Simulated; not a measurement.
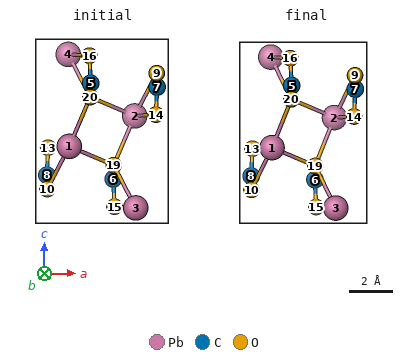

The structure of solid PbCO₃ (built on the database structure type) before (left) and after (right) a relaxation, at one scale.

The picture is a ball-and-stick view of the cell of the calculation, seen along the b axis.

Theory: DFT, r2SCAN+rVV10, plane waves, PAW.

Input
```yaml
crystal:
  lattice:
    - [6.2469709765, 0.0, 0.0]
    - [0.0, 5.2588627805, 0.0]
    - [0.0, 0.0, 8.6510803841]
  atoms:
    - { symbol: Pb, position: [0.2539274947, 0.25, 0.4173424124] }
    - { symbol: Pb, position: [0.7460725053, 0.75, 0.5826575876] }
    - { symbol: Pb, position: [0.7539274947, 0.25, 0.0826575876] }
    - { symbol: Pb, position: [0.2460725053, 0.75, 0.9173424124] }
    - { symbol: C, position: [0.4147574352, 0.25, 0.7603698542] }
    - { symbol: C, position: [0.5852425648, 0.75, 0.2396301458] }
    - { symbol: C, position: [0.9147574352, 0.25, 0.7396301458] }
    - { symbol: C, position: [0.0852425648, 0.75, 0.2603698542] }
    - { symbol: O, position: [0.9121700633, 0.0364913415, 0.8148656743] }
    - { symbol: O, position: [0.0878299367, 0.5364913415, 0.1851343257] }
    - { symbol: O, position: [0.4121700633, 0.4635086585, 0.6851343257] }
    - { symbol: O, position: [0.5878299367, 0.9635086585, 0.3148656743] }
    - { symbol: O, position: [0.0940727058, 0.75, 0.410208974] }
    - { symbol: O, position: [0.9059272942, 0.25, 0.589791026] }
    - { symbol: O, position: [0.5940727058, 0.75, 0.089791026] }
    - { symbol: O, position: [0.4059272942, 0.25, 0.910208974] }
    - { symbol: O, position: [0.0878299367, 0.9635086585, 0.1851343257] }
    - { symbol: O, position: [0.9121700633, 0.4635086585, 0.8148656743] }
    - { symbol: O, position: [0.5878299367, 0.5364913415, 0.3148656743] }
    - { symbol: O, position: [0.4121700633, 0.0364913415, 0.6851343257] }
kpoints:
  mp_grid: { grid: [4, 4, 4] }
hamiltonian:
  xc: r2scan
  dispersion: rvv10
scf:
  occupations: { method: fermi_dirac, width: 0.02 }
relax:
  f_tol: 0.005
  cell: {}
```

Summarise the run.

After 7 accepted moves (10 points after the start) the energy has fallen by 14.9 meV per atom. The largest force component goes from 0.36 to 0.0018 eV/Å. The pressure goes from −5.32 to 0.02 GPa. The line search rejected the trial steps at points 1, 3 of the run. At 1 point the geometry stayed and the basis and grid were re-selected for the new cell (energy shift of 0.5 meV per atom at most each time). The largest moves relative to the cell, 0.042 Å, are those of O13, O14, O15 and O16. O13 goes roughly along +a. Largest moves by element: O 0.042 Å, C 0.039 Å, Pb 0.008 Å. The volume changes by −7.2 %, with a 6.247 → 5.989 Å (−4.1 %), b 5.259 → 5.174 Å (−1.6 %), c 8.651 → 8.514 Å (−1.6 %). Among the contacts that change: Pb1–O11 2.758 → 2.689 Å, Pb1–O13 2.813 → 2.747 Å, Pb1–O10 2.717 → 2.653 Å, Pb1–O14 2.637 → 2.586 Å. The space group stays Pnma (No. 62). Cost: 80 s on 1 × NVIDIA H100 80GB HBM3 with 2 threads of AMD EPYC 7R13 Processor (Zen 3), on a shared host, peak memory 1.2 GiB.
